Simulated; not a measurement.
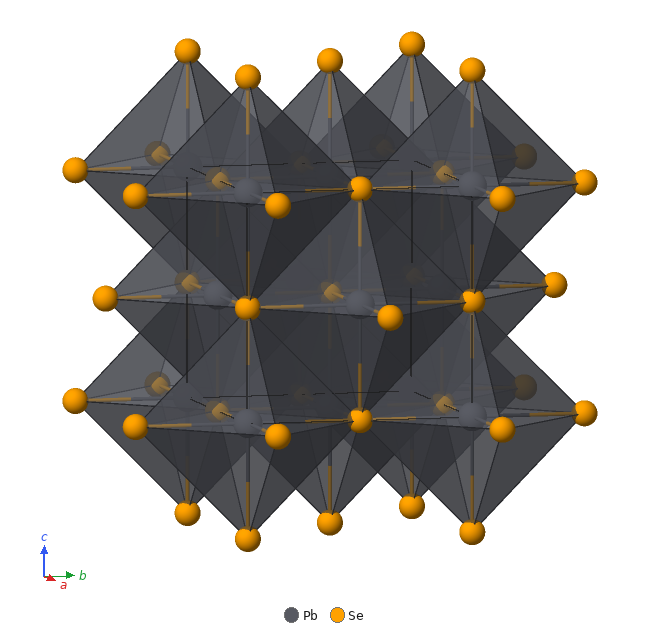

Polyhedral drawing of the structure, looking slightly off an axis. The lines enclose the drawn cell (a repeat of the simulation cell); boundary atoms appear with their images. Some neighbours outside the box are added.

PbSe, a = 6.142 Å, b = 6.142 Å, c = 6.142 Å, α = 90.03°, β = 89.97°, γ = 89.99°. Strictly the space group is Cm (No. 8, within 0.01 Å). It is a distorted form of a face-centred cubic structure, space group Fm-3m (No. 225) within 0.25 Å: rock salt (NaCl type). The model was built from a structure listed in the Materials Project. Earlier steps of the study, as a rule a relaxation of our own, may have changed the cell and positions, so they can lie some per cent off the listed ones. An electronic-structure calculation with the program was run on it.

This one geometry was computed with an electronic-structure code (DFT, plane waves, PAW) at three levels of theory: r2SCAN, PBE and HSE06.

**How does the band gap change with the level of theory?**

PBE: a gap of 0.32 eV, direct; r2SCAN: a gap of 0.60 eV, direct; HSE06: a gap of 0.72 eV, direct.

**Collect the results in a table.**

| level | cutoff (eV) | k-mesh of the run's cell | gap (eV) | pressure (GPa) |
| --- | --- | --- | --- | --- |
| r2SCAN | 500 | 6×8×4 | 0.60 | 0.9 |
| PBE | 420 | 6×8×4 | 0.32 | 1.9 |
| HSE06 | 420 | 4×6×4 | 0.72 | 0.8 |

Gaps are taken on the k-mesh, the band path or extra points of each run.

Wall time of the runs with 4 atoms in the input: PBE single point, 15 s; r2SCAN single point, 28 s; HSE06 single point, 4.3 min. They ran on 4 threads of Arm Neoverse V1. Launch command: `dft run input.yaml --threads 4 --pin off --max-ram 4608MiB --backend cpu --events-out ev --progress --plain --runs-dir out`. The times give a sense of scale, and aren't a controlled comparison. The hosts were shared, so the times are rough. The program was a development build.
